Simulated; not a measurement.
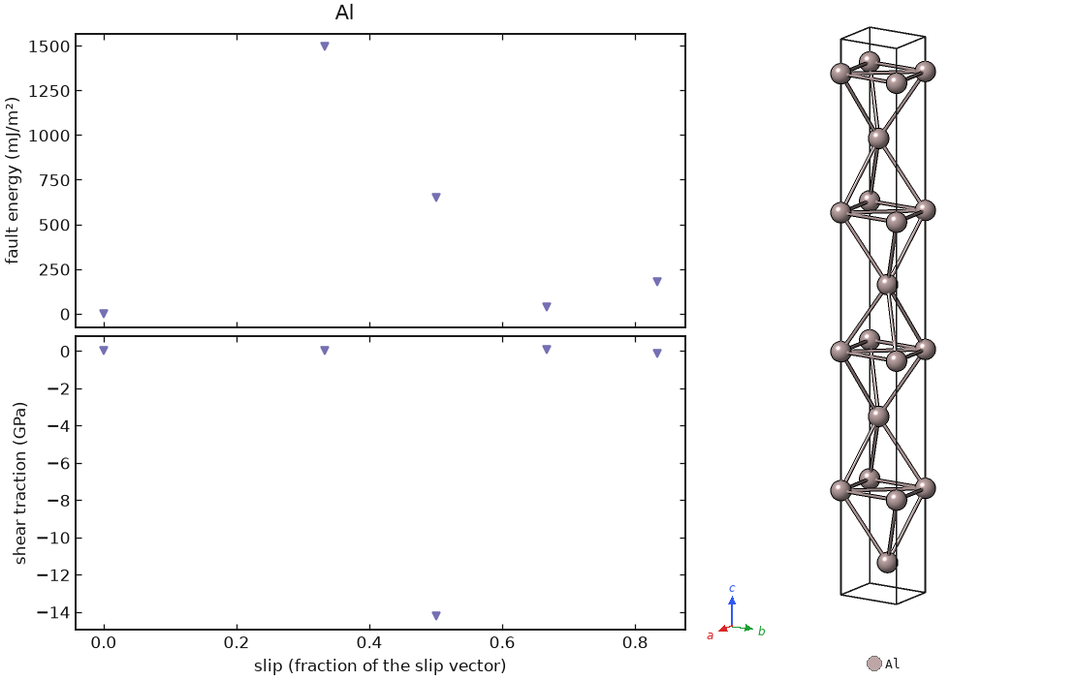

The plot gives the computed fault energy and shear traction against slip for Al, space group P6_3/mmc (No. 194). The cell is drawn beside the plot.

The given structure:
```
CELL_PARAMETERS angstrom
-2.82220 0.00000 0.00000
-1.41110 -2.44410 0.00000
0.00000 0.00000 18.52412
ATOMIC_POSITIONS crystal
Al 0.00000 0.00000 0.68750
Al 0.00000 0.00000 0.18750
Al 0.33333 0.33333 0.81250
Al 0.33333 0.33333 0.31250
Al 0.00000 0.00000 0.93750
Al 0.00000 0.00000 0.43750
Al 0.66667 0.66667 0.06250
Al 0.66667 0.66667 0.56250
```

Calculation: rigid slide of a crystal across a plane by tilting cell vector c, one fault a cell, unrelaxed, by plane-wave density functional theory with PAW datasets, free energies less that of the undisturbed cell; scalar-relativistic. Level: r2SCAN, no spin polarisation.

- wave cutoff: 500 eV
- k mesh: 19×19×3
- occupations: Gaussian
- smearing width: 0.15 eV
- k shift: (0, 0, 0) (mesh steps)
- start: relaxed
- height of the cut: 0 (fraction of cell vector c)
- slip vector: (1, 1) (multiples of cell vectors a and b)

The point at slip 0.1667 is left out of the plot. What does the calculation give there?

| slip (fraction of the slip vector) | fault energy (mJ/m²) | shear traction (GPa) |
| --- | --- | --- |
| 0.1667 | 638.6 | 14.67 |

Timing: 6 of the runs behind this (r2SCAN single point; inputs of 8 atoms) took 12 to 74 s of wall time each (median 54 s), on 2 threads of Intel Xeon Platinum 8259CL (Skylake/Cascade Lake). Launch command: `dft run input.yaml --threads 2 --pin off --max-ram 5120MiB --backend cpu --events-out ev --progress --plain --runs-dir out`. The hosts were shared, and the program was a development build.
